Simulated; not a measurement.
Run report: Ti$_{12}$HO$_{24}$, geometry relaxation (part 5 of 5)

Ti$_{12}$HO$_{24}$ (slab, 37 atoms in the cell); DFT PBE+D3(BJ), scalar-relativistic, plane waves, PAW, spin-polarised; cutoff 420 eV, 4×5×1 k-mesh, Gaussian smearing of 0.05 eV, collinear spins. The structure derives from an entry of the Crystallography Open Database. The input holds or restrains some coordinates.

## Trajectory as extended XYZ, continued
```
37
Lattice="7.5747 0.0000 0.0000 -1.8937 5.1467 0.0000 0.0000 0.0000 28.3895" Properties=species:S:1:pos:R:3:forces:R:3 step=16 energy=-43682.88761
O     0.0000    3.2456    8.5000    0.0028  -1.6801   1.1580
O     3.7874    3.2456    8.5000   -0.0028  -1.6821   1.1547
Ti    0.0000    1.3935    9.2329   -0.0027   3.6057   1.4134
Ti    3.7874    1.3935    9.2329    0.0031   3.6137   1.4126
O     1.8937    1.0206    9.3804   -0.0007   0.2229  -0.9907
O     5.6811    1.0206    9.3804    0.0003   0.2259  -0.9924
O     1.8937    4.6882    9.9657   -0.0034   0.2917   0.0618
O     5.6811    4.6882    9.9657    0.0037   0.2924   0.0567
Ti    0.0000    4.3153   10.1133   -0.0094  -1.5239  -2.4765
Ti    3.7874    4.3153   10.1133    0.0087  -1.5254  -2.4572
O     0.0000    2.4632   10.8462    0.0049  -0.9496   0.2440
O     3.7874    2.4632   10.8462   -0.0049  -0.9652   0.2272
O     0.0000    4.6391   12.0217   -0.0019  -0.1461   0.6173
O     3.7874    4.6391   12.0217    0.0023  -0.1453   0.5501
Ti    0.0000    2.7870   12.7546    0.0345  -0.0631  -0.0394
Ti    3.7874    2.7870   12.7546   -0.0351   0.0082   0.0066
O     1.8937    2.4141   12.9021   -0.0257   0.1230  -0.0428
O     5.6811    2.4141   12.9021    0.0253   0.2968   0.1002
O     3.7878    0.9406   13.4868   -0.0010  -0.0003   0.0015
O    -0.0005    0.9247   13.4727    0.0032   0.0003   0.0031
Ti    1.8968    0.5640   13.5518    0.0001  -0.0017  -0.0047
Ti    5.6777    0.5521   13.5574   -0.0009  -0.0013  -0.0073
O     0.0676    3.8946   14.4521   -0.0001   0.0015  -0.0016
O     3.7204    3.8939   14.4491    0.0001  -0.0001  -0.0008
O     1.8683    1.0332   15.4926    0.0006  -0.0016  -0.0084
O     5.7066    1.0201   15.4898    0.0002  -0.0003  -0.0038
Ti   -0.0910    4.3034   16.3104   -0.0024  -0.0010  -0.0044
Ti    3.8804    4.3049   16.3253    0.0069  -0.0118  -0.0039
O     1.8933    4.1152   16.8172   -0.0109  -0.0003   0.0047
O     5.6835    3.9845   16.4932   -0.0082  -0.0006   0.0032
O     3.7835    2.4756   17.1436    0.0036   0.0005  -0.0027
O     0.0041    2.4998   17.1596   -0.0008  -0.0002  -0.0012
Ti    1.8868    1.9052   17.0551    0.0016   0.0059   0.0109
Ti    5.6892    1.9145   17.0385   -0.0018   0.0172   0.0025
O     1.8805    0.3798   17.9147    0.0021   0.0003  -0.0005
O     5.6974    0.3666   17.8993    0.0016  -0.0037   0.0137
H     1.8895    4.6314   17.6539    0.0068  -0.0021  -0.0039
```

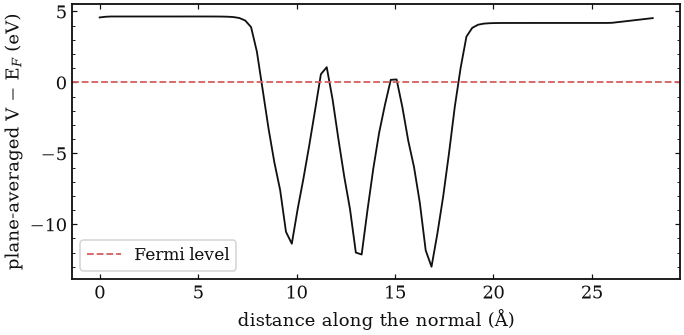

*Plane average of the electrostatic potential energy of an electron across the cell, from the Fermi level.*

The vacuum level lies 4.19 eV above the Fermi level on the upper side and 4.65 eV on the lower.

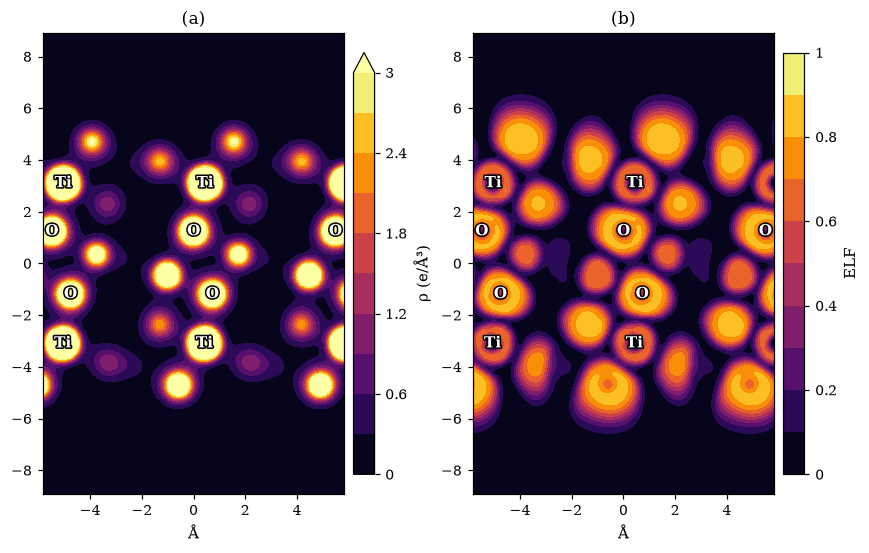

*(a) valence electron density; (b) ELF on the (100) plane of the calculation cell, a cut from vacuum to vacuum.*

The section cuts through Ti and O sites. Ti–O (1.91 Å): ρ is about 0.79 e/Å³ halfway; the ELF is about 0.25 at the midpoint; no shared pair; the contact is polar. Ti–O (1.94 Å): ρ is about 0.71 e/Å³ halfway; the ELF is about 0.20 at the midpoint; a polar contact without a shared pair, in a metal. The density dies away to nearly zero in the vacuum. The strong features right at Ti lie inside the PAW spheres (semicore, d or f shells) and say nothing about bonding. In a PAW calculation such maps are meaningful between the atoms, not at the nuclei.

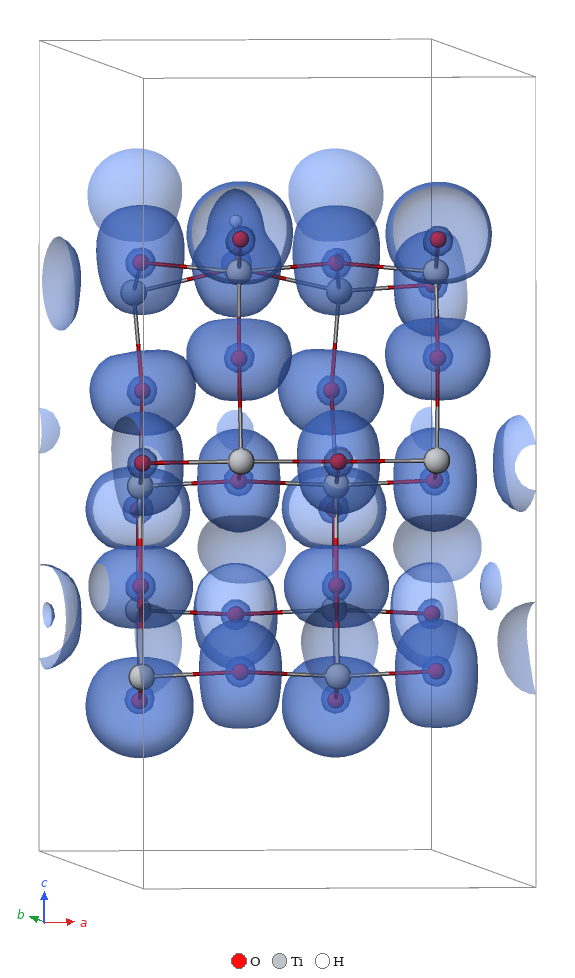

*Isosurface of the electron localisation function at 0.6 (blue), seen slightly off an axis. Only the valence region is drawn (cores and ρ < 0.01 e/Å³ removed). Sticks mark near contacts.*

Values along some short contacts: Ti–O (1.75 Å): the ELF is about 0.30 at the midpoint; no shared pair; the contact is polar.

Run time: a run of the PBE+D3(BJ) relaxation behind this (37 atoms in its input) took 89 min (wall time) on 8 threads of Arm Neoverse N1, with a peak memory of 8.5 GiB. Command: `dft run input.yaml --threads 8 --pin off --max-ram 22528MiB --backend cpu --events-out ev --progress --plain --runs-dir out`. The host was shared, so the time is rough. The program was a development build.
